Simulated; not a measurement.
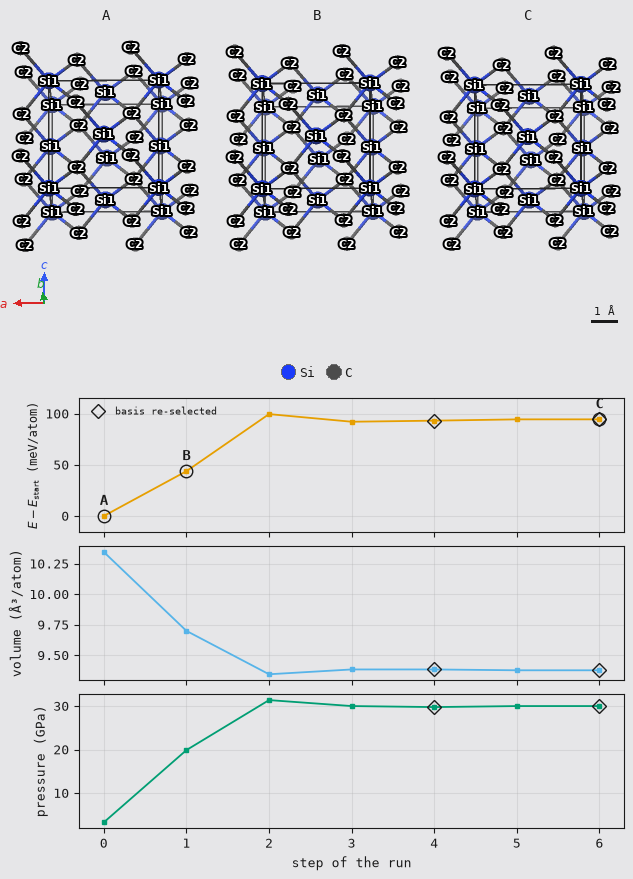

Frames of a relaxation of solid SiC (set up in F-43m), marked on the history of the run. A ball-and-stick model of the conventional cell (4 times the calculation's cell), seen from a free direction. Lengths and directions refer to the drawn axes.

The run lets cell and atoms move.

Method: Kohn-Sham DFT of a periodic cell, PBE, built-in PAW.

Input
```yaml
crystal:
  lattice:
    - [0.0, 2.179, 2.179]
    - [2.179, 0.0, 2.179]
    - [2.179, 2.179, 0.0]
  atoms:
    - { symbol: Si, position: [0.0, 0.0, 0.0] }
    - { symbol: C, position: [0.75, 0.75, 0.75] }
hamiltonian:
  xc: pbe
  pseudopotentials: { kind: paw }
kpoints:
  mp_grid: { grid: [10, 10, 10] }
scf:
  occupations: { method: fermi_dirac, width: 0.05 }
output:
  forces: true
  stress: true
  eigenvalues: true
relax:
  f_tol: 0.01
  max_steps: 40
  cell: { stress_tol: 0.05, p_target: 30.0 }
```

Run as
```bash
dft run input.yaml --threads 2 --pin off --max-ram 5632MiB --backend cpu --events-out ev --progress --plain --runs-dir out
```

> Describe the path.

Over 4 accepted moves (6 points after the start) the energy rises by 94.5 meV per atom. With the target pressure of 30 GPa, the enthalpy E + pV changes by −86.9 meV per atom. All forces vanish by symmetry, so only the cell relaxes. The pressure goes from 3.27 to 30.00 GPa. At 2 points the geometry stayed and the basis and grid were re-selected for the new cell (energy shift of 1.1 meV per atom at most each time). The atoms keep their places relative to the cell (all moves are under 0.005 Å). Cell: a = b = c 4.358 → 4.218 Å (−3.2 %). Volume −9.4 %. Near-neighbour distances that change, for instance: Si1–C2 1.887 → 1.826 Å. The space group stays F-43m (No. 216). Cost: 4 s on 2 threads of Arm Neoverse V2, with other jobs on the host, peak memory 0.27 GiB. Energy changes below include the shifts from bases selected anew. From step 0 to 1: volume −6.2 %, energy +43.8 meV per atom. From step 1 to 6: volume −3.3 %, energy +50.7 meV per atom.

```tsv
step	E − E(0), meV/atom	pressure, GPa	volume, Å³/atom	note
0	0.00	3.27	10.346	
1	43.80	19.88	9.700	
2	99.59	31.37	9.345	
3	92.13	30.00	9.384	
4	93.18	29.76	9.384	same geometry, new basis
5	94.44	30.00	9.377	
6	94.46	30.00	9.377	same geometry, new basis
```
